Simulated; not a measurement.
Consider InSb.

```xyz
2
Lattice="0.0000 0.0000 3.0909 3.0909 0.0000 0.0000 0.0000 6.2337 0.0000" Properties=species:S:1:pos:R:3 pbc="T T T"
In    1.5454    0.0000    1.5454
Sb    1.5454    3.1169    1.5505
```

Space group Pmm2; a cell that goes back to a database of computed crystals (as listed there, or changed since), not necessarily the ambient phase; PAW files of the earlier set (soft_1).

Computed with DFT PBE, scalar-relativistic, plane waves, PAW.

What can the converged valence pseudo-density and electron localisation function tell about the bonding?

In–In (3.09 Å): ρ is about 0.19 e/Å³ halfway; the ELF is about 0.35 at the midpoint.
Sb–Sb (3.09 Å): ρ at the midpoint is about 0.25 e/Å³; the ELF reaches about 0.55 near the midpoint.
In–Sb (3.12 Å): ρ at the midpoint is about 0.22 e/Å³; the ELF is about 0.50 at the midpoint.

Does the calculation make it a metal, or give it a gap?

It is metallic or semimetallic at this level of theory: no gap opens.

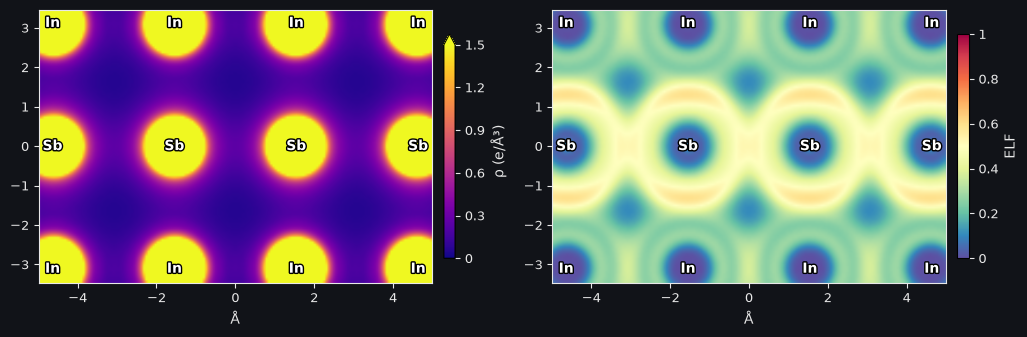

Computed valence pseudo-density and electron localisation function on the (100) plane of the standardised cell, in this order. 

The density is the valence pseudo-density of a PAW calculation; it isn't the true density close to the nuclei.

Time and hardware: a run of the PBE cell relaxation behind this (2 atoms in its input) took 59 s (wall time) on 4 threads of Intel Xeon 6975P-C (Granite Rapids), with a peak memory of 0.74 GiB. The command was `dft run input.yaml --threads 4 --pin off --max-ram 8192MiB --backend cpu --events-out ev --progress --plain --runs-dir out`. The host was shared, so the time is rough. The program was a development build.
